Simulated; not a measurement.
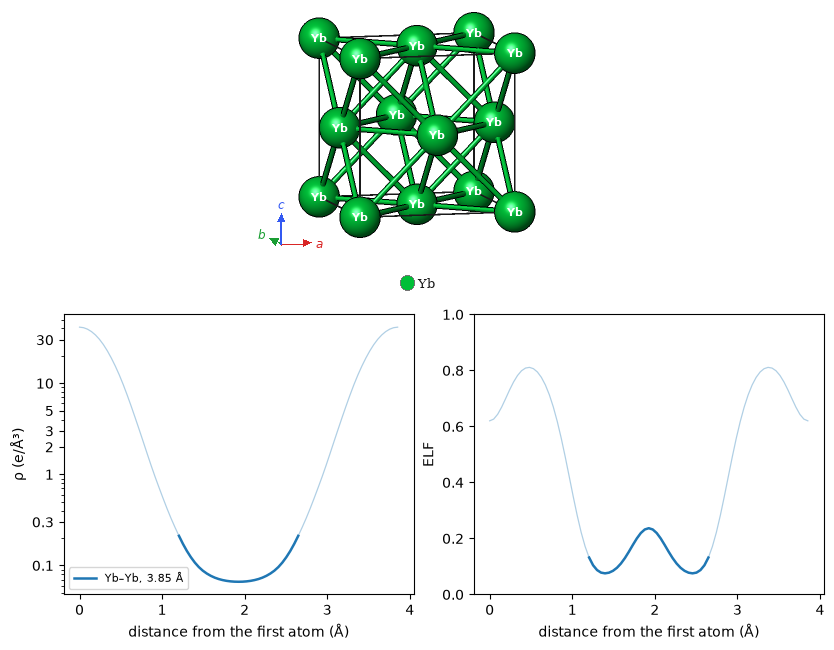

*Yb. Valence charge density (pseudo) and ELF along straight lines between neighbouring atoms. Thin, pale parts lie inside the atomic spheres. The structure is drawn too.*

Space group Fm-3m; a cell that goes back to a database of computed crystals (as listed there, or changed since), not necessarily the ambient phase; computed pressure about −3 GPa in this cell; computed without spin polarisation; no Hubbard U on the f states and no spin–orbit coupling.

These are results of an electronic-structure code, DFT, PBEsol, PAW with the program's default frozen-core files, scalar-relativistic, not measurements.

Core electrons are frozen (PAW), and the valence fields are smoothed inside the atomic spheres.

**What can be read from the curves?**

Yb–Yb (3.85 Å): ρ is about 0.07 e/Å³ halfway; the ELF is about 0.25 at the midpoint (no localised pair shows between them).

Timing: the run behind this needed 6.3 s (wall time) on one thread (processor not recorded). Command: `dft run input.yaml --threads 1 --pin off --max-ram 3072MiB --backend cpu --events-out ev --progress --plain --runs-dir out`. The program was a development build.
